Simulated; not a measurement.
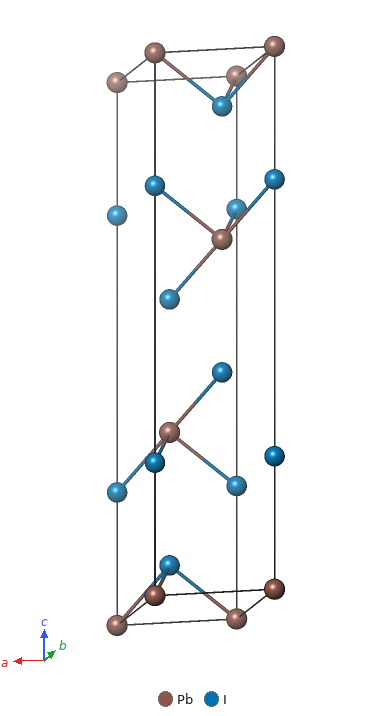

Crystal structure, ball-and-stick style, seen from a general direction. The conventional unit cell is outlined; an atom on or near a face, edge or corner is repeated at each equivalent position. Cell: a = 4.557 Å, b = 4.557 Å, c = 20.937 Å, α = 90.00°, β = 90.00°, γ = 120.00°.

The solid is PbI2. It takes space group R-3m (No. 166) on a rhombohedral (trigonal R) lattice. The structure type is cadmium chloride (CdCl₂) type. With Z = 3, the cell contains 3 Pb, 6 I. About every Pb there are six I in an octahedral arrangement at about 3.2 Å. Each I atom has three Pb in a trigonal pyramidal arrangement at about 3.2 Å around it. The contacts within bonding distance build PbI2 layers parallel to (001).

The cell started as a structure as deposited in the Crystallography Open Database. Earlier steps of the study may have refined or changed the cell and positions. It was run through an electronic-structure code as a DFT input.

Run time: the LDA single point behind this (3 atoms in its input) took 7.2 s of wall time on one thread (processor not recorded). Launch command: `dft run input.yaml --threads 1 --pin off --max-ram 1228MiB --backend cpu --events-out ev --progress --plain --runs-dir out`. The program was a development build.
